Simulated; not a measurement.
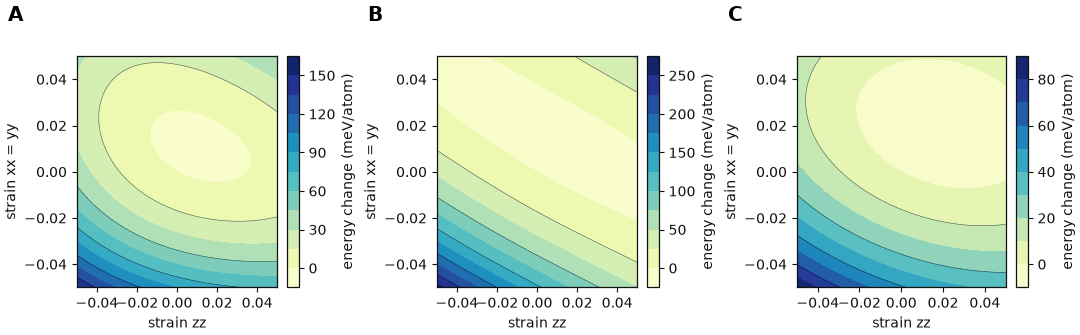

Each panel shows the map of the energy change over strain zz and strain xx = yy for one of these solids: CsCl, Pm-3m (No. 221), 35.0 Å³/atom; MgSe, Fm-3m (No. 225), 20.2 Å³/atom; ZnAu, Pm-3m (No. 221), 15.6 Å³/atom.

Calculation: biaxial strain in the xy plane and strain along z of a crystal, fractional coordinates fixed, by plane-wave density functional theory with PAW datasets, free energies less that of the undisturbed cell, pressure positive in compression. Level: PBE, no spin polarisation.

Which panel belongs to which solid?

A is MgSe (energy change from −2 meV/atom to 151 meV/atom); B is ZnAu (energy change from −7 meV/atom to 261 meV/atom); C is CsCl (energy change from −6.03 meV/atom to 88.98 meV/atom).

For CsCl, limits of the calculation: reference crystal is not relaxed.

For MgSe, limits of the calculation: reference crystal is not relaxed.

For ZnAu, limits of the calculation: reference crystal is not relaxed.

Timing: 75 of the runs behind this (PBE single point; inputs of 2 atoms) needed 1.2 to 16 s of wall time each (median 2.5 s), on one thread of Arm Neoverse V1 or Arm Neoverse V2. The hosts were shared with other jobs. The program was a development build.
